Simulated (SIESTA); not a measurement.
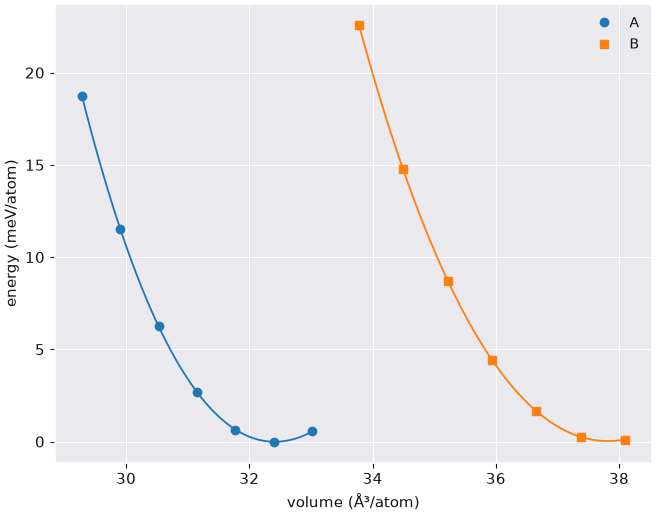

The figure compares two calculations of the energy against volume, each curve from its own zero. The first is for KCl, space group Fm-3m (No. 225).

The cell holds 2 atoms.

Calculation (SIESTA 5.4.2): DFT in numerical atomic orbitals with pseudopotentials, no spin polarisation; energies at scaled volumes of the given cell, shape and fractions fixed, counted from the fit's minimum, third-order Birch-Murnaghan fit. Level: PBE.

- k mesh: 7×7×7
- occupations: Fermi–Dirac
- smearing width: 0.05 eV
- potentials: PseudoDojo 0.4 standard, converted to PSML, two zetas on semicore shells
- program settings: basis DZP, mesh cutoff 800 Ry

In the second, Cl is replaced by Br on all its sites, which gives KBr in the same structure.

Question: Which of A and B is the second calculation, and what did the change do?

Answer: B. The equilibrium volume rises from 32.41 to 37.82 Å³/atom (+17 %) and the bulk modulus falls from 16.2 to 13.8 GPa (−15 %).

For both, limits of the calculation: mulliken charges mean little with such far-reaching orbitals.

V0 and the bulk modulus come from third-order Birch–Murnaghan fits.

Timing: of two timed runs behind this (PBE equation of state; inputs of 2 atoms), the shorter needed 3.3 min of wall time and the longer 3.7 min, on one thread of Arm Neoverse V1 or Intel Xeon Platinum 8488C (Sapphire Rapids). The hosts were shared with other jobs, which can slow a run.
